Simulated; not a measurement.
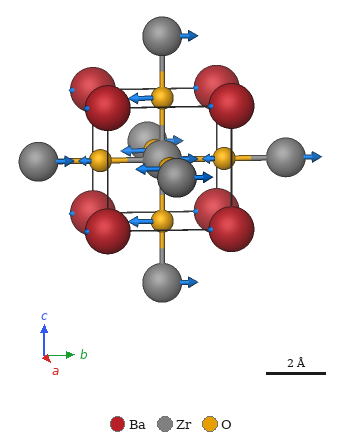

One vibrational mode of a crystal of BaZrO3 at the zone centre. The blue arrows are the displacements of the atoms (eigenvector over the root of the mass), of arbitrary overall length and sign. A ball-and-stick model of the cell of the calculation, seen from a free direction. Only the shorter bonds are drawn.

Method: DFT PBE, scalar-relativistic, plane waves, PAW. Set-up: plane-wave cutoff 420 eV; k-point mesh 6 × 6 × 6; occupations fixed; no spin polarisation.

Frequencies are those without the non-analytic (LO–TO) term.

Give the symmetry, activity and frequency of this mode.

This is the T₁u mode (triply degenerate; one member of the set is drawn) at 181 cm⁻¹, optical level 2 of 4, counted from below, infrared-active by symmetry. All motion is along b; the kinetic energy is shared as Zr 57 %, O 35 %, Ba 8 %. Its infrared intensity is 78 (D/Å)²/amu for the set.

Run time: the PBE phonon run behind this took 59 s of wall time on 2 threads of Intel Xeon Platinum 8259CL (Skylake/Cascade Lake), with a peak memory of 1 GiB. The host was shared with other jobs. The program was a development build.
